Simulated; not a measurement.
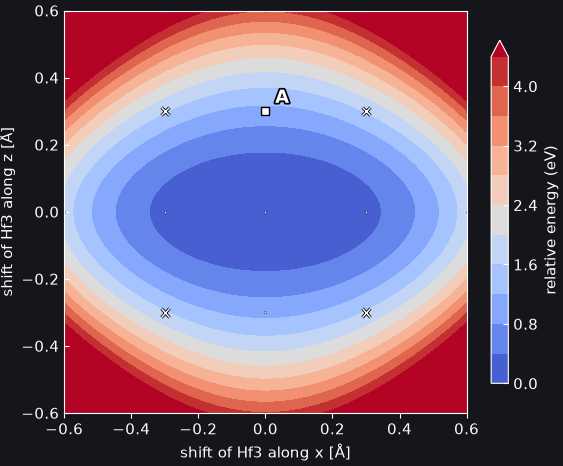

Li2HfN2 (P-3m1, No. 164; 5 atoms in the cell). Atom Hf3 is moved over a plane while all other atoms and the cell stay fixed (its periodic images move with it) (x along [1 0 0], y along [1 2 0], z along [0 0 1] of the conventional cell). Coordinates scanned: (1) shift of Hf3 along x; (2) shift of Hf3 along z. The grid has 5 × 5 points; 8 points were computed and 13 follow by symmetry. At 4 points there is no value. Energies are in eV per cell, from the lowest grid point. The reference cell is the one listed in the database, not relaxed at this level. Method: DFT LDA, scalar-relativistic, plane waves, PAW. Settings: cutoff 420 eV, k-mesh 9×9×6 in the order of the run's cell vectors, gaussian smearing 0.05 eV, no spin polarisation.

In the figure: filled contours, crosses at grid points without a value, dots at the grid points, one colour for all values above the top of the scale, the point A. Between grid points the surface is interpolated.

**Is A at rest? If not, where is it pushed?**

A, at shift of Hf3 along x = 0.0 Å, shift of Hf3 along z = 0.3 Å, is not a stationary point. The computed force is 7 eV/Å in the plane, pointing down in the picture (components 0.0 and −7.0 eV/Å).
